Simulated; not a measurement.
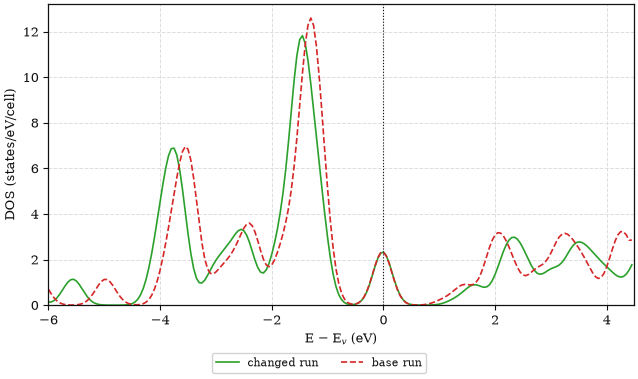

Densities of states of two runs on Rb2PtC2, space group P-3m1 (No. 164), 5 atoms in the cell, each from its own valence-band top, built from the levels of each run's k mesh with Gaussians 0.4 eV wide, which blur the band edges.

Input of the base run:

```
crystal:
  lattice:
    - [5.40379346, 0.0, 0.0]
    - [-2.70189673, 4.67982524, 0.0]
    - [0.0, 0.0, 5.25855292]
  atoms:
    - { symbol: C, position: [0.0, 0.0, 0.3794] }
    - { symbol: C, position: [0.0, 0.0, 0.6206] }
    - { symbol: Pt, position: [0.0, 0.0, 0.0] }
    - { symbol: Rb, position: [0.3333, 0.6667, 0.2758] }
    - { symbol: Rb, position: [0.6667, 0.3333, 0.7242] }
  symmetry: { tolerance: 0.0003 }
kpoints:
  mp_grid: { grid: [4, 4, 4], shift: [0, 0, 0] }
magnetization:
  spin_polarized: false
scf:
  occupations: { method: fermi_dirac }
hamiltonian:
  pseudopotentials: { kind: paw }
  xc: lda
basis:
  ecutwfc: 420
output:
  forces: true
  stress: true
  eigenvalues: true
```

Command:
```bash
dft run input.yaml --threads 1 --pin off --max-ram 2560MiB --backend cpu --events-out ev --progress --plain --runs-dir out
```

The second run changes crystal.symmetry from { tolerance: 0.0003 } to { detect: false }, hamiltonian.xc from lda to r2scan and scf.lower_state_search from the default to light.

Q: What do the changes do to the electronic structure?

A: The base run has a gap of 1.09 eV on its mesh; the changed run has a gap of 1.31 eV on its mesh.

On the base run: The atoms aren't at rest in this cell (largest force 0.4 eV/Å), so the relaxed material can differ. Spin-orbit coupling is left out, which matters for Pt.

Run times: of two timed runs behind this (inputs of 5 atoms), the shorter needed 3.2 s of wall time and the longer 29 s, on one thread of Arm Neoverse V1. The hosts were shared, and the program was a development build.
